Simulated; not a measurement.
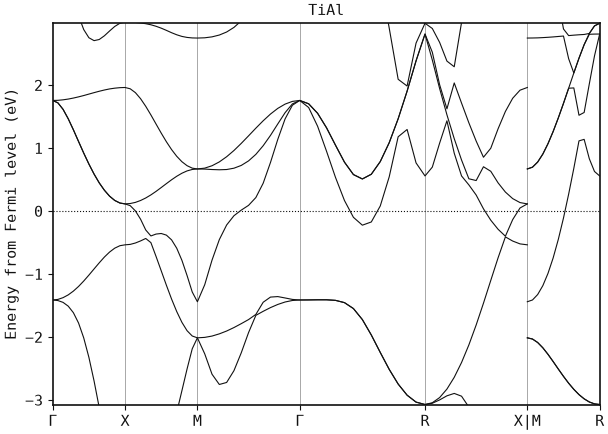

Write a caption that states what the plot shows.

Band structure of CsCl-type TiAl, space group Pm-3m, 2 atoms in the cell (cubic a = 3.179 Å). LDA, built-in PAW, no spin polarisation, no spin-orbit coupling, 8×8×8 k mesh, 420 eV cutoff, Fermi-Dirac smearing of 0.05 eV. Energies are counted from the Fermi level.

A metal: 1 band crosses the Fermi level along this path. At X the nearest levels lie 0.54 eV below and 0.11 eV above the Fermi level.

The PAW data sets were made with another functional. The k mesh is thin for a metal, so its Fermi level is uncertain. The cell is at −6 GPa in this functional. The usual form of TiAl is tetragonal (L1₀).

Cost: the LDA band structure behind this (2 atoms in its input) took 1.2 s of wall time on 2 threads of Arm Neoverse V1, with a peak memory of 0.29 GiB. The host was shared, and the program was a development build.
